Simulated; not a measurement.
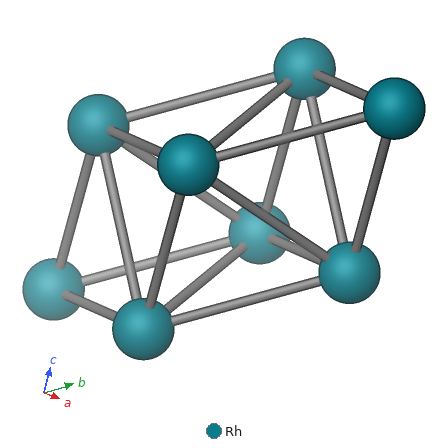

System: Rh, space group Fm-3m (No. 225). The picture shows the cell.

Starting cell:
```xyz
1
Lattice="0.0000 1.9016 1.9016 1.9016 0.0000 1.9016 1.9016 1.9016 0.0000" Properties=species:S:1:pos:R:3 pbc="T T T"
Rh    0.0000    0.0000    0.0000
```

Calculation: deformation of a crystal at fixed volume, lengths along the axis scaled against those across it, fractional coordinates fixed, by plane-wave density functional theory with PAW datasets, free energies less that of the undisturbed cell, pressure positive in compression; scalar-relativistic. Level: r2SCAN, no spin polarisation.

```tsv
setting	value
wave cutoff	500 eV
k mesh	8×8×8
occupations	Gaussian
smearing width	0.15 eV
k shift	(0, 0, 0) (mesh steps)
start	as given
path	trigonal
axis direction	(0.5774, 0.5774, 0.5774) (Cartesian unit vector)
```

Predict the energy change and pressure against relative axial ratio. The relative axial ratio takes the values 0.50, 0.60, 0.71, 0.85, 0.93, 1.00, 1.08, 1.20, 1.41, 1.70, 2.00.

The energy change is 955 meV/atom at relative axial ratio 0.50 and 4979 meV/atom at 2.00; the lowest computed point is at relative axial ratio 1.00 (0 meV/atom), in a single well. The pressure goes from 40 GPa at relative axial ratio 0.50 to 194 GPa at 2.00, not monotonically, with a low of 0 GPa at 1.00.

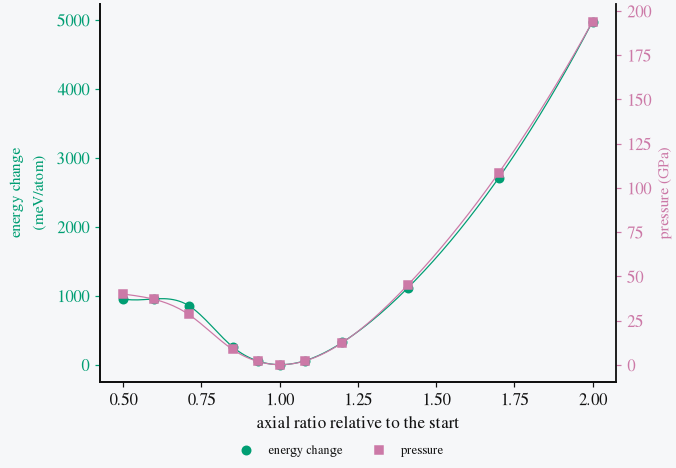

Limits of the calculation: coarse k mesh; reference crystal is not relaxed.

Time and hardware: 11 of the runs behind this (r2SCAN single point) needed 1.8 to 4.7 s of wall time each (median 3 s), on one thread of AMD EPYC (Zen 3). Launch command: `dft run input.yaml --threads 1 --pin off --max-ram 2560MiB --backend cpu --events-out ev --progress --plain --runs-dir out`. The hosts were shared, and the program was a development build.
